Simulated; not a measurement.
System: NaHF₂, space group C2 (No. 5), 4 atoms in the primitive cell, relaxed with r2SCAN; a = 3.76 Å, b = 3.76 Å, c = 3.14 Å, α = 96.80°, β = 96.80°, γ = 97.64°. Starting point: r2SCAN, built-in PAW set, no spin polarisation, no spin-orbit coupling, 4×4×4 k mesh, 500 eV cutoff, fixed occupations. Many-body step: G0W0 with empty bands 70, screening cutoff 80 eV and frequency treatment contour deformation.

In r2SCAN the smallest gap over these k points is 7.55 eV, with direct gaps of 7.92 eV at Γ, 11.13 eV at M and 12.16 eV at X.

**What does G0W0 give?**

Over the k points that were corrected, the smallest gap goes from 7.55 eV in r2SCAN (X to Γ) to 11.42 eV in G0W0 (X to Γ), a change of +3.87 eV (+51 %). Counted from the valence top, the lowest empty level moves by +3.87 eV at Γ, +4.08 eV at M and +4.08 eV at X; over the 24 points that were corrected the shifts run from +3.67 to +4.29 eV: a spread of 0.62 eV on a mean of 4.04 eV, so one scissor shift doesn't describe this level. Only two empty levels a point were corrected, so a higher one could drop under them. The top filled level also moves against the valence top, by +0.19 eV at Z. The quasiparticle weight (renormalisation factor) lies between 0.83 and 0.92 for the top filled and first empty levels.

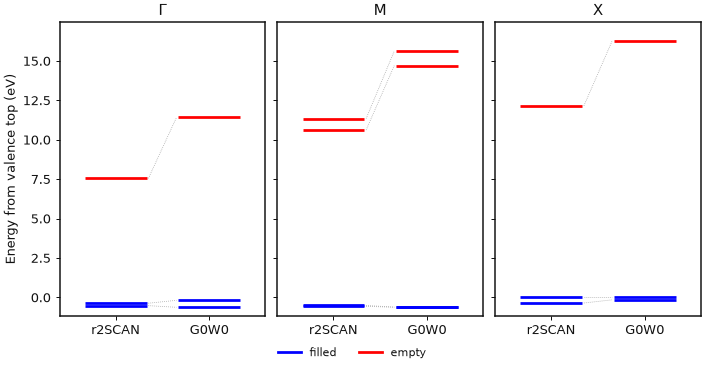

Levels at Γ, M and X in r2SCAN and in G0W0, each set counted from its own valence top. In reduced coordinates of the cell that was run, M is (0.5, 0, 0) and X is (0.5, −0.5, 0).

| k point | r2SCAN direct gap (eV) | G0W0 direct gap (eV) |
| --- | --- | --- |
| Γ | 7.92 | 11.60 |
| M | 11.13 | 15.31 |
| X | 12.16 | 16.25 |

The k mesh is coarse (spacing up to 0.51 Å⁻¹), so the values aren't converged. The PAW data sets were made with another functional. The cell comes from a database of computed structures, and whether it is the stable form of this composition wasn't checked. Bands, cutoffs and mesh are finite, so these values aren't at the basis limit.

Time and hardware: the run behind this (4 atoms in its input) took 34 s on 2 threads of Intel Xeon Platinum 8259CL (Skylake/Cascade Lake), with a peak memory of 0.47 GiB. Command: `dft run input.yaml --threads 2 --pin off --max-ram 3686MiB --backend cpu --events-out ev --progress --plain --runs-dir out`. The host was shared, and the program was a development build.
